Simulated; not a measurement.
**Run report: C$_{8}$HO, geometry relaxation (part 1 of 3)**

The run: geometry relaxation of C$_{8}$HO (slab, 10 atoms in the cell). Method and program: DFT PBEsol, scalar-relativistic, plane waves, PAW, spin-polarised.

The structure derives from an entry of the Crystallography Open Database. The input holds or restrains some coordinates. It belongs to a series of runs on one base structure; here: OH put at a top C site.

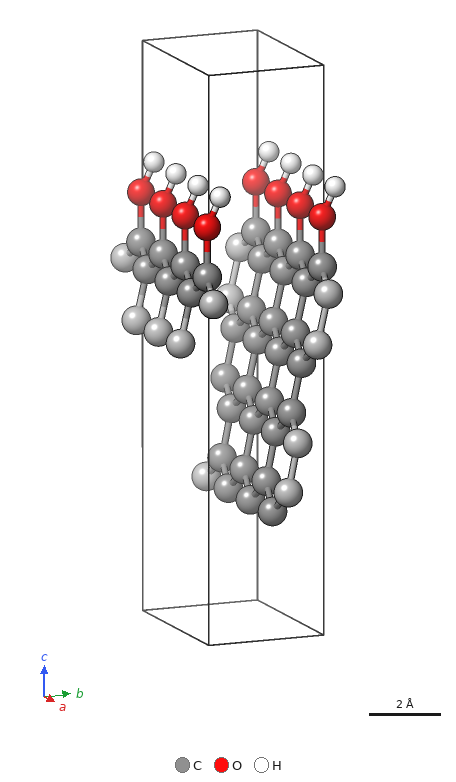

*The structure as given in the input (ball-and-stick view of the 3 × 1 repeat of the cell, with the vacuum cut short, seen slightly off an axis; neighbours outside the cell are drawn fainter). An atom can appear more than once, as a periodic image.*

Summary

| quantity | value |
| --- | --- |
| outcome | converged under the restraints of the input |
| electrons treated | 39 |
| free energy | −2546.1083 eV |
| vacuum level above the Fermi level, top face | 2.83 eV |
| vacuum level above the Fermi level, bottom face | 4.81 eV |
| Fermi energy | −0.089 eV |
| gap on the k-point mesh | 0.13 eV |
| net moment of the cell | 1.00 μB |
| integrated absolute moment | 1.79 μB |
| final volume | 242.08 Å³ |
| work function (upper face) | 2.83 eV |
| largest force (length of the vector) at the end, held atoms and coordinates included | 3.316 eV/Å |
| hardware | 2 threads of AMD EPYC (Zen 5), 32 GiB of memory available, shared host |
| wall time | 2.4 min (CPU time 4.8 min) |
| peak memory | 0.94 GiB |

Notes on the run: the exchange-correlation potential is rough where the density is thin.

Input file
```yaml
crystal:
  lattice:
    - [2.4589102516, 0.0, 0.0]
    - [-1.2294551258, 3.667449709, 0.0]
    - [0.0, 0.0, 26.8439274759]
  atoms:
    - { symbol: C, position: [0.7967867866, 0.5935735732, 0.3166451708] }
    - { symbol: C, position: [0.315595284, 0.631190568, 0.3425836617] }
    - { symbol: C, position: [0.3529778219, 0.7059556438, 0.3944732818] }
    - { symbol: C, position: [0.8717863193, 0.7435726386, 0.4204117728] }
    - { symbol: C, position: [0.9114590475, 0.8229167302, 0.4726878134] }
    - { symbol: C, position: [0.4314731978, 0.8629455113, 0.4980367479] }
    - { symbol: C, position: [0.4746415151, 0.9492814399, 0.5515595636] }
    - { symbol: C, position: [0.9937938435, 0.9875859175, 0.5740486001] }
    - { symbol: O, position: [0.9937938435, 0.9875859175, 0.6269469698], spin: 1.0 }
    - { symbol: H, position: [1.1394536156, 1.0716633495, 0.6597290581] }
basis:
  ecutwfc: 420
kpoints:
  mp_grid: { grid: [12, 8, 1] }
hamiltonian:
  xc: pbesol
scf:
  occupations: { method: gaussian, width: 0.05 }
output:
  forces: true
  eigenvalues: true
  populations: true
  write_density: true
  write_potential: true
  elf: true
  volumetric_format: npy
magnetization:
  spin_polarized: true
relax:
  adjacent_minimum: "off"
  f_tol: 0.03
  max_steps: 70
  constraints: [{ sites: [0, 1, 2, 3] }]
efield:
  axis: 3
  dipole_correction: true
  ramp_width: 0.04
```

Launch command:
```bash
dft run input.yaml --threads 2 --pin off --max-ram 5120MiB --backend cpu --events-out ev --progress --plain --runs-dir out
```

The program's output
```
Engine: dft, x86_64-unknown-linux-gnu
Pseudopotentials: kind: paw
Pseudopotential: C, paw, valence charge 4, recommended cutoff 420 eV (normal), C.paw
Pseudopotential: O, paw, valence charge 6, recommended cutoff 420 eV (normal), O.paw
Pseudopotential: H, paw, valence charge 1, recommended cutoff 420 eV (normal), H.paw
Functional definition: PBEsol
  exchange = pbesol_x
  correlation = pbesol_c
Crystal: 10 atoms, lattice volume = 242.077 Å³
Basis set: ecut = 420 eV, 4765 PW (Γ), exchange–correlation on 36×54×360 points (8 copies of the dense FFT grid, shifted against one another)
Bands: 30, of which v1, the nominal top of the filled ones, is band 20 counted from 1 (19 counted from 0)
Symmetry: 1 space group operations
k-points: 50 of 96 (time reversal used)
Non-local potential: C, projectors of the file, l = 0: 2, l = 1: 2, l = 2: 1
Non-local potential: O, projectors of the file, l = 0: 2, l = 1: 2, l = 2: 1
Non-local potential: H, projectors of the file, l = 0: 2, l = 1: 1
PAW form: soft (Blöchl's): semilocal exchange-correlation on the pseudo side does not see the compensation charge
PAW frozen core: C, regenerated for the run's functional, and the local potential with it (the file was generated under x = pbe(κ = 0.804, μ = 0.2195149727645171), c = pbe(β = 0.06672455060314922))
PAW frozen core: O, regenerated for the run's functional, and the local potential with it (the file was generated under x = pbe(κ = 0.804, μ = 0.2195149727645171), c = pbe(β = 0.06672455060314922))
PAW one-centre angular grid: C, 110 points (default); XC on 64 Gauss nodes
PAW one-centre angular grid: O, 110 points (default); XC on 64 Gauss nodes
PAW one-centre angular grid: H, 110 points (default); XC on 64 Gauss nodes
Initial density: superposition of atomic densities (neutral atoms: chi_scale 0, normalization atom)
Starting moments: Σ|m| = 1 μB on 1 of 10 sites
Initial wavefunctions: pseudopotential atomic-orbital guess
Functional: x = pbesol(κ = 0.804, μ = 0.12345679012345678), c = pbesol(β = 0.046)
SCF iter   1: F=—  HF=-2549.130000 eV  |F-HF|=—  |Δ(HF+E_count)|=         —  Δρ=4.88e-2 (↑3.76e-2 ↓4.88e-2)  dr2=1.69e1  dr2_m=6.71e-1  M=0.039 μB ∫|m|=0.219 μB  β_m=0.30  ethr=3.10e-3  p=0.000 e·Å  D=1.41e-7 V/Å  ΔV_dip=-0.00 eV  dr2_dipole=2.39e0  V_vac-E_F(+/−)=8.61/8.61 eV  ⟨swp⟩=7.1  Hψ=16037  notcnv=0  defer=85
efield: sawtooth ramp at fractional position 0.9682 (placed from the atoms, in the widest stretch of the axis that holds none; the zero of the levels goes with the place), width 0.0400; the density the first Hamiltonian is built on has a dipole p = 0.000 e·Å; the dipole correction subtracts the counter field D = 1.41e-7 V/Å, which shifts the + side's vacuum level by -0.00 eV against the − side's; the planar-averaged density in the ramp window peaks in size at 3.6e-7 e/Å³
preconditioner: auto → LDOS  [metal: Δε(μ)=0.013 eV  Ē_g=15.985 eV  σ=0.050 eV  W_gap=0.15  n_scr=34 (ndim 8)  ℏωp=14.9 eV  f_vac=0.562  D(μ)=5.46/eV (n_scr^D=34)]
spin=Collinear: LDOS preconditioning applied to the charge; magnetization (m = ρ↑ − ρ↓) channel mixes plain (no charge-response kernel on spin).
SCF iter   2: F=—  HF=-2545.834397 eV  |F-HF|=—  |Δ(HF+E_count)|=    3.30e0  Δρ=2.94e-2 (↑2.64e-2 ↓2.94e-2)  dr2=7.36e0  dr2_m=3.70e-1  M=0.006 μB ∫|m|=0.176 μB  β_m=0.30  ethr=3.10e-3  p=0.191 e·Å  D=1.43e-1 V/Å  ΔV_dip=-3.83 eV  dr2_dipole=1.13e0  V_vac-E_F(+/−)=4.66/8.49 eV  ⟨swp⟩=3.6  Hψ=6749  notcnv=0  defer=476  κ⁻¹=1.0e0(r=1)
SCF iter   3: F=—  HF=-2545.898798 eV  |F-HF|=—  |Δ(HF+E_count)|=   6.44e-2  Δρ=2.53e-2 (↑2.46e-2 ↓2.53e-2)  dr2=8.87e1  dr2_m=2.09e-1  M=0.029 μB ∫|m|=0.122 μB  β_m=0.30  ethr=3.10e-3  p=0.477 e·Å  D=3.57e-1 V/Å  ΔV_dip=-9.58 eV  dr2_dipole=7.96e1  V_vac-E_F(+/−)=-0.72/8.86 eV  ⟨swp⟩=7.4  Hψ=10951  notcnv=0  defer=448  κ⁻¹=1.0e-2(r=2)
SCF iter   4: F=—  HF=-2544.552243 eV  |F-HF|=—  |Δ(HF+E_count)|=    1.35e0  Δρ=1.54e-2 (↑1.54e-2 ↓1.37e-2)  dr2=2.29e1  dr2_m=1.16e-1  M=0.016 μB ∫|m|=0.097 μB  β_m=0.30  ethr=3.10e-3  p=0.375 e·Å  D=2.80e-1 V/Å  ΔV_dip=-7.52 eV  dr2_dipole=1.60e1  V_vac-E_F(+/−)=0.29/7.81 eV  ⟨swp⟩=4.2  Hψ=5632  notcnv=0  defer=424  κ⁻¹=4.6e-3(r=3)
SCF iter   5: F=—  HF=-2544.250926 eV  |F-HF|=—  |Δ(HF+E_count)|=   3.01e-1  Δρ=1.11e-2 (↑1.11e-2 ↓7.56e-3)  dr2=2.28e0  dr2_m=6.14e-2  M=0.031 μB ∫|m|=0.096 μB  β_m=0.30  ethr=3.10e-3  p=0.380 e·Å  D=2.84e-1 V/Å  ΔV_dip=-7.63 eV  dr2_dipole=1.32e0  V_vac-E_F(+/−)=0.02/7.65 eV  ⟨swp⟩=3.4  Hψ=4404  notcnv=0  defer=423  κ⁻¹=7.5e-4(r=4)
SCF iter   6: F=—  HF=-2544.144975 eV  |F-HF|=—  |Δ(HF+E_count)|=   1.06e-1  Δρ=8.88e-3 (↑8.88e-3 ↓5.86e-3)  dr2=9.89e-1  dr2_m=3.52e-2  M=0.023 μB ∫|m|=0.083 μB  β_m=0.30  ethr=3.10e-3  p=0.345 e·Å  D=2.58e-1 V/Å  ΔV_dip=-6.91 eV  dr2_dipole=5.50e-2  V_vac-E_F(+/−)=0.24/7.14 eV  ⟨swp⟩=2.8  Hψ=3933  notcnv=0  defer=382  κ⁻¹=2.2e-4(r=5)
SCF iter   7: F=—  HF=-2544.113547 eV  |F-HF|=—  |Δ(HF+E_count)|=   3.14e-2  Δρ=6.07e-3 (↑5.69e-3 ↓6.07e-3)  dr2=3.02e0  dr2_m=1.97e-2  M=0.070 μB ∫|m|=0.099 μB  β_m=0.30  ethr=2.54e-3  p=0.310 e·Å  D=2.31e-1 V/Å  ΔV_dip=-6.21 eV  dr2_dipole=1.66e0  V_vac-E_F(+/−)=0.85/7.05 eV  ⟨swp⟩=3.4  Hψ=3811  notcnv=0  defer=395  κ⁻¹=1.7e-4(r=6)
SCF iter   8: F=—  HF=-2544.115458 eV  |F-HF|=—  |Δ(HF+E_count)|=   1.91e-3  Δρ=6.02e-3 (↑6.02e-3 ↓4.03e-3)  dr2=1.32e0  dr2_m=1.22e-2  M=0.055 μB ∫|m|=0.091 μB  β_m=0.30  ethr=2.54e-3  p=0.310 e·Å  D=2.31e-1 V/Å  ΔV_dip=-6.21 eV  dr2_dipole=2.25e-1  V_vac-E_F(+/−)=0.65/6.85 eV  ⟨swp⟩=2.3  Hψ=3765  notcnv=0  defer=404  κ⁻¹=3.6e-5(r=7)
SCF iter   9: F=—  HF=-2544.087314 eV  |F-HF|=—  |Δ(HF+E_count)|=   2.81e-2  Δρ=2.89e-3 (↑2.89e-3 ↓1.99e-3)  dr2=4.27e-2  dr2_m=8.71e-3  M=0.166 μB ∫|m|=0.180 μB  β_m=0.30  ethr=2.54e-3  p=0.282 e·Å  D=2.11e-1 V/Å  ΔV_dip=-5.65 eV  dr2_dipole=3.81e-3  V_vac-E_F(+/−)=1.21/6.86 eV  ⟨swp⟩=3.1  Hψ=3735  notcnv=0  defer=412  κ⁻¹=1.3e-5(r=8)
SCF iter  10: F=—  HF=-2544.094984 eV  |F-HF|=—  |Δ(HF+E_count)|=   7.67e-3  Δρ=3.80e-3 (↑2.90e-3 ↓3.80e-3)  dr2=7.88e-1  dr2_m=1.17e-2  M=0.261 μB ∫|m|=0.274 μB  β_m=0.30  ethr=1.10e-4  p=0.268 e·Å  D=2.01e-1 V/Å  ΔV_dip=-5.38 eV  dr2_dipole=3.11e-1  V_vac-E_F(+/−)=1.55/6.94 eV  ⟨swp⟩=5.2  Hψ=4904  notcnv=0  defer=426  κ⁻¹=6.4e-6(r=8)
SCF iter  11: F=—  HF=-2544.106061 eV  |F-HF|=—  |Δ(HF+E_count)|=   1.11e-2  Δρ=5.83e-3 (↑5.83e-3 ↓2.09e-3)  dr2=1.10e0  dr2_m=1.81e-2  M=0.313 μB ∫|m|=0.329 μB  β_m=0.31  ethr=1.10e-4  p=0.264 e·Å  D=1.97e-1 V/Å  ΔV_dip=-5.30 eV  dr2_dipole=4.77e-1  V_vac-E_F(+/−)=1.48/6.78 eV  ⟨swp⟩=3.2  Hψ=3793  notcnv=0  defer=416
Mixer restart at iter 11: flushing history
spin-set hold released at iteration 11 (site moments contracting): the magnetisation degrees of freedom join the quasi-Newton model from the next iteration; the mixer history was flushed
SCF iter  12: F=—  HF=-2544.114180 eV  |F-HF|=—  |Δ(HF+E_count)|=   8.12e-3  Δρ=6.29e-3 (↑6.29e-3 ↓3.43e-3)  dr2=3.73e-1  dr2_m=4.80e-2  M=0.552 μB ∫|m|=0.563 μB  β_m=0.25  ethr=1.10e-4  p=0.272 e·Å  D=2.03e-1 V/Å  ΔV_dip=-5.45 eV  dr2_dipole=1.60e-1  V_vac-E_F(+/−)=1.32/6.78 eV  ⟨swp⟩=2.5  Hψ=3573  notcnv=0  defer=424
density mixer auto → msr1: a metal under ldos (density of states about μ 0.77 of a free-electron gas's, 34 screened modes)
SCF iter  13: F=—  HF=-2544.203455 eV  |F-HF|=—  |Δ(HF+E_count)|=   8.93e-2  Δρ=9.11e-3 (↑6.20e-3 ↓9.11e-3)  dr2=4.33e-1  dr2_m=1.23e-1  M=0.994 μB ∫|m|=1.009 μB  β_m=0.82  ethr=1.10e-4  p=0.277 e·Å  D=2.07e-1 V/Å  ΔV_dip=-5.56 eV  dr2_dipole=1.70e-1  V_vac-E_F(+/−)=1.14/6.70 eV  ⟨swp⟩=2.3  Hψ=3702  notcnv=0  defer=425
SCF iter  14: F=—  HF=-2544.262300 eV  |F-HF|=—  |Δ(HF+E_count)|=   5.88e-2  Δρ=1.02e-2 (↑4.75e-3 ↓1.02e-2)  dr2=1.59e0  dr2_m=1.05e-1  M=1.001 μB ∫|m|=1.029 μB  β_m=0.91  ethr=1.10e-4  p=0.285 e·Å  D=2.13e-1 V/Å  ΔV_dip=-5.71 eV  dr2_dipole=6.93e-1  V_vac-E_F(+/−)=0.87/6.58 eV  ⟨swp⟩=4.2  Hψ=6012  notcnv=0  defer=434  recentre
SCF iter  15: F=—  HF=-2544.243812 eV  |F-HF|=—  |Δ(HF+E_count)|=   1.85e-2  Δρ=4.63e-3 (↑4.63e-3 ↓4.37e-3)  dr2=1.02e-2  dr2_m=4.25e-2  M=0.618 μB ∫|m|=0.889 μB  β_m=0.96  ethr=1.10e-4  p=0.270 e·Å  D=2.02e-1 V/Å  ΔV_dip=-5.41 eV  dr2_dipole=1.14e-4  V_vac-E_F(+/−)=1.11/6.52 eV  ⟨swp⟩=3.5  Hψ=5470  notcnv=0  defer=431
SCF iter  16: F=—  HF=-2544.303319 eV  |F-HF|=—  |Δ(HF+E_count)|=   5.95e-2  Δρ=4.33e-3 (↑2.33e-3 ↓4.33e-3)  dr2=1.65e-1  dr2_m=2.23e-2  M=0.659 μB ∫|m|=1.155 μB  β_m=0.30  ethr=2.61e-5  p=0.264 e·Å  D=1.97e-1 V/Å  ΔV_dip=-5.29 eV  dr2_dipole=7.71e-2  V_vac-E_F(+/−)=0.96/6.25 eV  ⟨swp⟩=4.0  Hψ=6259  notcnv=0  defer=437  recentre
SCF iter  17: F=—  HF=-2544.291297 eV  |F-HF|=—  |Δ(HF+E_count)|=   1.20e-2  Δρ=3.30e-3 (↑2.69e-3 ↓3.30e-3)  dr2=3.48e-2  dr2_m=1.89e-2  M=0.571 μB ∫|m|=1.135 μB  β_m=0.35  ethr=2.61e-5  p=0.248 e·Å  D=1.86e-1 V/Å  ΔV_dip=-4.99 eV  dr2_dipole=1.28e-2  V_vac-E_F(+/−)=1.26/6.25 eV  ⟨swp⟩=4.5  Hψ=5844  notcnv=0  defer=444
SCF iter  18: F=—  HF=-2544.347710 eV  |F-HF|=—  |Δ(HF+E_count)|=   5.64e-2  Δρ=6.25e-3 (↑6.25e-3 ↓5.94e-3)  dr2=9.64e-2  dr2_m=5.96e-2  M=1.000 μB ∫|m|=1.774 μB  β_m=0.27  ethr=2.61e-5  p=0.224 e·Å  D=1.67e-1 V/Å  ΔV_dip=-4.50 eV  dr2_dipole=7.30e-3  V_vac-E_F(+/−)=1.22/5.72 eV  ⟨swp⟩=3.8  Hψ=7496  notcnv=0  defer=439  recentre
SCF iter  19: F=—  HF=-2544.349881 eV  |F-HF|=—  |Δ(HF+E_count)|=   2.17e-3  Δρ=5.34e-3 (↑5.34e-3 ↓5.03e-3)  dr2=6.30e-2  dr2_m=4.56e-2  M=1.000 μB ∫|m|=1.780 μB  β_m=0.41  ethr=2.61e-5  p=0.209 e·Å  D=1.56e-1 V/Å  ΔV_dip=-4.19 eV  dr2_dipole=3.12e-3  V_vac-E_F(+/−)=1.46/5.65 eV  ⟨swp⟩=2.7  Hψ=5725  notcnv=0  defer=450
SCF iter  20: F=—  HF=-2544.360343 eV  |F-HF|=—  |Δ(HF+E_count)|=   1.05e-2  Δρ=4.89e-3 (↑4.89e-3 ↓4.04e-3)  dr2=3.42e-2  dr2_m=3.65e-2  M=1.000 μB ∫|m|=1.817 μB  β_m=0.71  ethr=2.61e-5  p=0.194 e·Å  D=1.45e-1 V/Å  ΔV_dip=-3.89 eV  dr2_dipole=6.57e-4  V_vac-E_F(+/−)=1.57/5.46 eV  ⟨swp⟩=2.9  Hψ=4722  notcnv=0  defer=455
SCF iter  21: F=—  HF=-2544.362324 eV  |F-HF|=—  |Δ(HF+E_count)|=   1.98e-3  Δρ=4.97e-3 (↑4.28e-3 ↓4.97e-3)  dr2=6.82e-2  dr2_m=3.51e-2  M=1.000 μB ∫|m|=1.675 μB  β_m=0.85  ethr=2.61e-5  p=0.217 e·Å  D=1.62e-1 V/Å  ΔV_dip=-4.35 eV  dr2_dipole=8.48e-3  V_vac-E_F(+/−)=1.33/5.68 eV  ⟨swp⟩=3.7  Hψ=6399  notcnv=0  defer=460
SCF iter  22: F=—  HF=-2544.391754 eV  |F-HF|=—  |Δ(HF+E_count)|=   2.94e-2  Δρ=2.01e-3 (↑2.01e-3 ↓1.87e-3)  dr2=8.54e-3  dr2_m=7.23e-3  M=1.000 μB ∫|m|=1.786 μB  β_m=0.93  ethr=2.61e-5  p=0.184 e·Å  D=1.37e-1 V/Å  ΔV_dip=-3.69 eV  dr2_dipole=2.18e-4  V_vac-E_F(+/−)=1.47/5.16 eV  ⟨swp⟩=3.6  Hψ=6224  notcnv=0  defer=464
SCF iter  23: F=—  HF=-2544.399574 eV  |F-HF|=—  |Δ(HF+E_count)|=   7.82e-3  Δρ=6.67e-4 (↑5.03e-4 ↓6.67e-4)  dr2=1.27e-3  dr2_m=5.70e-4  M=1.000 μB ∫|m|=1.806 μB  β_m=0.96  ethr=2.19e-5  p=0.174 e·Å  D=1.30e-1 V/Å  ΔV_dip=-3.50 eV  dr2_dipole=1.94e-4  V_vac-E_F(+/−)=1.32/4.82 eV  ⟨swp⟩=2.9  Hψ=5858  notcnv=0  defer=470
SCF iter  24: F=—  HF=-2544.400257 eV  |F-HF|=—  |Δ(HF+E_count)|=   6.83e-4  Δρ=2.95e-4 (↑2.95e-4 ↓2.16e-4)  dr2=7.02e-4  dr2_m=8.53e-6  M=1.000 μB ∫|m|=1.784 μB  β_m=0.82  ethr=3.27e-6  p=0.182 e·Å  D=1.36e-1 V/Å  ΔV_dip=-3.65 eV  dr2_dipole=2.84e-5  V_vac-E_F(+/−)=1.20/4.85 eV  ⟨swp⟩=2.1  Hψ=5399  notcnv=0  defer=471
SCF iter  25: F=—  HF=-2544.400111 eV  |F-HF|=—  |Δ(HF+E_count)|=   1.46e-4  Δρ=1.34e-4 (↑1.27e-4 ↓1.34e-4)  dr2=8.76e-5  dr2_m=1.95e-5  M=1.000 μB ∫|m|=1.786 μB  β_m=0.73  ethr=1.80e-6  p=0.183 e·Å  D=1.37e-1 V/Å  ΔV_dip=-3.67 eV  dr2_dipole=2.91e-5  V_vac-E_F(+/−)=1.16/4.83 eV  ⟨swp⟩=2.5  Hψ=4998  notcnv=0  defer=464
SCF iter  26: F=—  HF=-2544.400124 eV  |F-HF|=—  |Δ(HF+E_count)|=   1.27e-5  Δρ=5.58e-5 (↑5.58e-5 ↓5.51e-5)  dr2=1.27e-5  dr2_m=4.43e-6  M=1.000 μB ∫|m|=1.781 μB  β_m=0.78  ethr=5.77e-8  p=0.185 e·Å  D=1.39e-1 V/Å  ΔV_dip=-3.72 eV  dr2_dipole=2.82e-6  V_vac-E_F(+/−)=1.13/4.85 eV  ⟨swp⟩=26.8  Hψ=37499  notcnv=0
SCF iter  27: F=-2544.400145 eV  HF=-2544.400143 eV  |F-HF|=2.23e-6  |Δ(HF+E_count)|=   1.90e-5  Δρ=1.89e-5 (↑1.55e-5 ↓1.89e-5)  dr2=2.92e-6  dr2_m=3.16e-7  M=1.000 μB ∫|m|=1.781 μB  ethr=3.25e-8  p=0.186 e·Å  D=1.39e-1 V/Å  ΔV_dip=-3.73 eV  dr2_dipole=1.08e-6  V_vac-E_F(+/−)=1.12/4.85 eV  ⟨swp⟩=17.7  Hψ=26582  notcnv=0
SCF 1 converged in 27 iterations: F = -2544.400145 eV  dr2 = 2.92e-6
  greatest PAW one-centre occupation: 0.842 electrons in one spin orbital (limit 2), on the O atom at site 8 (counted from 0), in its partial waves of l = 0
```
